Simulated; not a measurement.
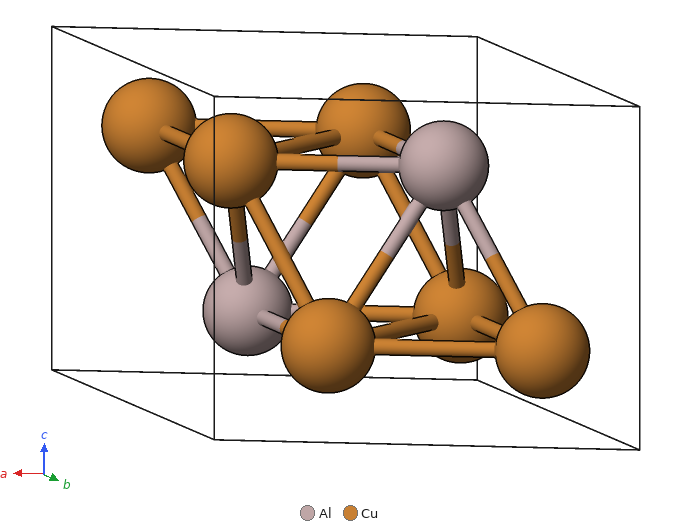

The crystal in a ball-and-stick representation, seen from a general direction. The frame is the conventional unit cell; atoms at its boundary are shown with their periodic copies. Cell: a = 5.040 Å, b = 5.040 Å, c = 4.096 Å, α = 90.00°, β = 90.00°, γ = 120.00°.

Describe the crystal.

- Chemical formula AlCu₃.
- It is primitive hexagonal, space group P6_3/mmc (No. 194).
- With Z = 2, the cell contains 2 Al, 6 Cu.
- Each Al has twelve Cu in an anticuboctahedral arrangement at about 2.5 Å. The neighbours of Cu are eight Cu and four Al in an anticuboctahedral arrangement (about 2.5 Å to Cu, 2.5 Å to Al).
- The bonds build a three-dimensional framework.

The starting point was a structure listed in the Materials Project. It was relaxed with DFT r2SCAN, scalar-relativistic, plane waves, PAW under a constraint or pressure on the cell, so some stress remains.

At this level of theory the run's own cell isn't at rest (compressed, at 12 GPa), so its distances can differ from those at equilibrium, the more so the softer the solid.

The run behind this (8 atoms in its input) took 4.7 min (wall time) on 2 threads of Intel Xeon at 2.5 GHz (Skylake/Cascade Lake), with a peak memory of 0.99 GiB. The host was shared, so the time is rough. The program was a development build.
